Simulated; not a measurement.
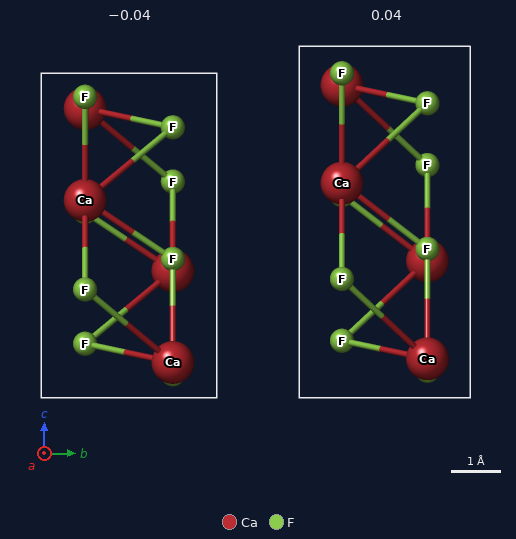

Solid CaF$_{2}$ (set up in Pnma), under uniaxial strain along c (a, b and atoms relaxed), with energies (extrapolated to zero smearing) counted from the relaxed crystal, which is the row at zero. The picture shows the first and the last member. Style: ball-and-stick. Shown: the cell of the calculation, along the a axis.

Computed with an electronic-structure code: DFT r2SCAN, scalar-relativistic, plane waves, PAW. (plane-wave cutoff 500 eV; k-point mesh 4 × 6 × 4; occupations gaussian; smearing width 0.02 eV; no spin polarisation; force threshold 0.008 eV/Å)

| strain | energy (meV/atom) | a (Å) | b (Å) | c (Å) | band gap (eV) |
| --- | --- | --- | --- | --- | --- |
| −0.04 | 8.11 | 5.995 | 3.622 | 6.692 | 8.73 |
| −0.02 | ? | ? | ? | ? | ? |
| 0.0 | 0.00 | 5.927 | 3.562 | 6.971 | 8.73 |
| 0.02 | 1.82 | 5.894 | 3.542 | 7.111 | 8.70 |
| 0.04 | 7.06 | 5.862 | 3.528 | 7.250 | 8.65 |

### Fill in the missing row.

A parabola through three neighbouring rows (−0.04, 0.0, 0.02) gives, with Lagrange weights, (0.3333)(8.11) + (1.0000)(0.00) + (−0.3333)(1.82) = 2.10 meV/atom. The calculation gives 1.98 meV/atom (a = 5.961 Å, b = 3.590 Å, c = 6.832 Å). The estimate is 0.12 meV/atom too high. For the gap a parabola through the rows −0.04, 0.0, 0.02 gives 8.74 eV, and the calculation 8.74 eV (semilocal gaps, lower than measured ones as a rule). From the first member to the last: Ca–F 2.238 → 2.350 Å, Ca–F 2.303 → 2.402 Å, Ca–F 2.483 → 2.385 Å.

The whole series:

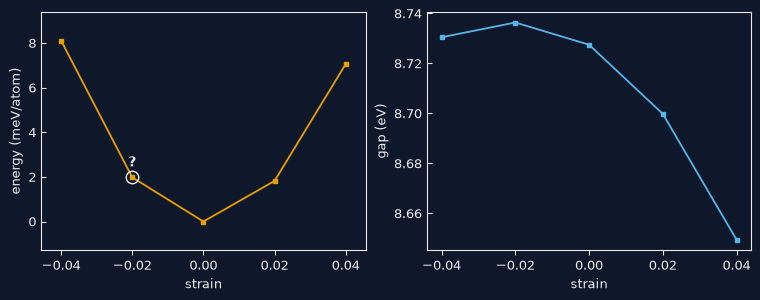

Whether another phase lies lower wasn't checked.

Wall-clock times with 12 atoms in the input, where recorded: r2SCAN single point, 9.9 s; r2SCAN cell relaxation (4 runs), 45 to 67 s each. They ran on 2 threads of Intel Xeon 6975P-C (Granite Rapids). Launch command: `dft run input.yaml --threads 2 --pin off --max-ram 5120MiB --backend cpu --events-out ev --progress --plain --runs-dir out`. Each time covers all that its run computed. The hosts were shared, so the times are rough. The program was a development build.
